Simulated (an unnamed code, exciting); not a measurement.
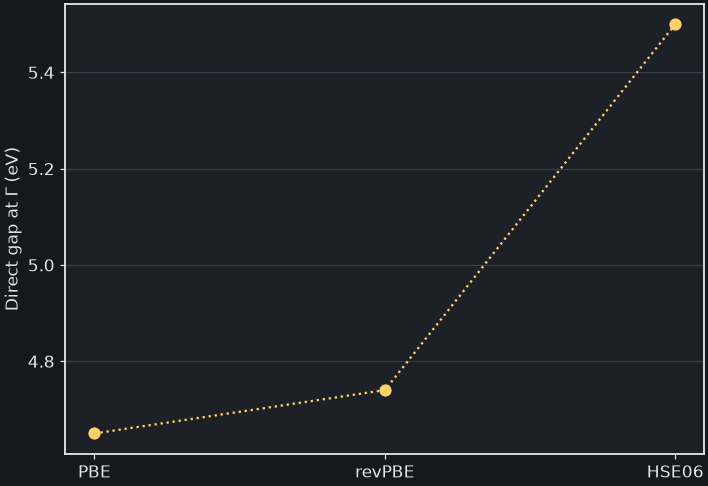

Direct gap at Γ, by several methods on one cell of rocksalt SnTe, space group Fm-3m, 2 atoms in the primitive cell; cubic a = 6.302 Å. All runs are with spin-orbit coupling and carry no moments. The smallest gap is indirect or lies off these points.

```
method   program  Γ (eV)
   PBE   unnamed    4.65
revPBE  exciting    4.74
 HSE06   unnamed    5.50
```

Q: One method is left out: PBE0. Predict its row. It was run as: PBE0, unnamed-code PAW, 3×3×3 k mesh, 420 eV cutoff, Fermi-Dirac smearing of 0.05 eV (unnamed code).

A: PBE0 keeps the long-range exact exchange that HSE06 screens off, so it lies above HSE06, here by 0.84 eV at Γ. PBE0 gives 6.34 eV at Γ, which is +1.69 eV from PBE at Γ.

Q: How do the methods rank at Γ?

A: From low to high: PBE 4.65, revPBE 4.74, HSE06 5.50, PBE0 6.34 eV. Too close to rank are PBE against revPBE (different programs, potentials and cutoffs).

Settings. PBE: unnamed-code PAW, 7×7×7 k mesh, 420 eV cutoff, Fermi-Dirac smearing of 0.05 eV (unnamed code). revPBE: all-electron LAPW+lo, shipped species files, valence relativity iora*, 7×7×7 k mesh, Fermi-Dirac smearing of 0.027 eV (exciting). HSE06: unnamed-code PAW, 4×4×4 k mesh, 420 eV cutoff, Fermi-Dirac smearing of 0.05 eV (unnamed code).

These are four of the 9 methods that were run on this cell. Runs that lie over 0.07 eV from the median of the programs for their method weren't drawn. The runs come from different programs and meshes, which adds differences of its own. LDA, GGA and most meta-GGA functionals understate gaps. HSE06 and PBE0: the k mesh is coarse, so the values aren't converged, least of all with exact exchange. HSE06 and PBE0: the PAW data sets were made with another functional. Over all k points computed the smallest gap is 0.44 eV in PBE, 0.45 eV in revPBE, 0.19 eV in HSE06 and 2.05 eV in PBE0, and a mesh with an odd division can miss a smaller one.

Wall-clock times with 2 atoms in the input: PBE single point with spin-orbit coupling in the unnamed code, 4 s on 2 threads; PBE0 single point with spin-orbit coupling in the unnamed code, 43 s on 2 threads; HSE06 single point with spin-orbit coupling in the unnamed code, 60 s on 2 threads. They ran on various Arm Neoverse and Intel Xeon processors. This isn't a like-for-like benchmark. The hosts were shared with other jobs. The unnamed code was a development build.
